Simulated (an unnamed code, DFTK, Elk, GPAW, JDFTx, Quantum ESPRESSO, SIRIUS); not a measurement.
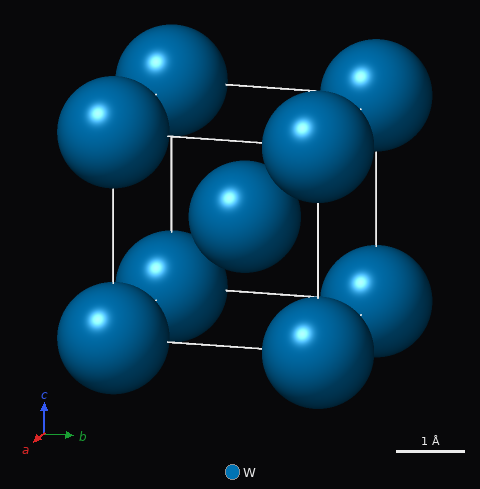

W, body-centred cubic (W type), space group Im-3m (No. 229), a = 3.165 Å, b = 3.165 Å, c = 3.165 Å, α = 90.00°, β = 90.00°, γ = 90.00° (15.85 Å³/atom). The image is a spheres-only drawing of a crystal, viewed slightly off an axis. Thin lines show the conventional unit cell, with boundary atoms drawn in all their periodic places. The cell is a structure as deposited in the Crystallography Open Database.

The cell was scaled uniformly, at fixed shape and fractional positions, in eight programs or potential sets. Alike in all runs: functional PBE; k mesh 12 × 12 × 12 on the run's cell of 1 atom; occupations fermi-dirac, width 0.05 eV; no spin polarisation; no spin-orbit coupling.

Energies from JDFTx (PseudoDojo 0.5 standard):

```tsv
volume (Å³/atom)	E − E(lowest point) (meV/atom)
14.897	104.81
15.214	56.71
15.531	24.12
15.848	5.65
16.165	0.00
16.482	6.02
16.798	22.64
```

### What equilibrium volume and bulk modulus do these points give?

V0 = 16.15 Å³/atom (a0 = 3.185 Å), B0 = 301 GPa and B0′ = 3.8. V0 lies 1.9 % above the volume of the cell as given.

The same fit in all programs:

| program | V0 (Å³/atom) | a0 (Å) | B0 (GPa) | B0′ |
| --- | --- | --- | --- | --- |
| JDFTx (PseudoDojo 0.5 standard) | 16.15 | 3.185 | 301 | 3.8 |
| DFTK (PseudoDojo 0.4.1 standard) | 16.15 | 3.185 | 301 | 3.8 |
| SIRIUS (PseudoDojo 0.4.1 standard) | 16.15 | 3.185 | 301 | 3.8 |
| unnamed-code LAPW (all-electron) | 16.15 | 3.185 | 299 | 3.8 |
| GPAW (PAW data 1.2.1) | 16.13 | 3.184 | 302 | 3.8 |
| Elk (all-electron) | 16.15 | 3.185 | 299 | 3.8 |
| unnamed code (unnamed-code PAW soft_1) | 16.15 | 3.185 | 301 | 3.8 |
| Quantum ESPRESSO (SSSP 1.3 efficiency) | ? | ? | ? | ? |

### Estimate the row of Quantum ESPRESSO (SSSP 1.3 efficiency).

V0 = 16.16 Å³/atom, a0 = 3.185 Å, B0 = 303 GPa and B0′ = 3.8. The other rows span 16.13 to 16.15 Å³/atom and 299 to 302 GPa.

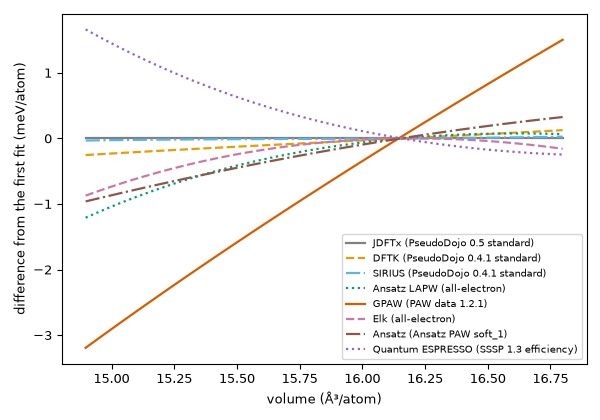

Each fitted curve, counted from its own minimum, less that of JDFTx (PseudoDojo 0.5 standard). With one functional throughout, the spread comes from potentials, basis sets and numerical settings; B0′ is uncertain by a few tenths over so narrow a range.

Caveat: spin-orbit coupling is left out, which matters for W, if less for volumes and forces than for levels.

Wall-clock times: PBE equation of state in the unnamed code (2 runs), 6.5 to 79 s each on one thread. The times give a sense of scale. The hosts were shared, and the unnamed code was a development build. The version of Quantum ESPRESSO was 7.5.
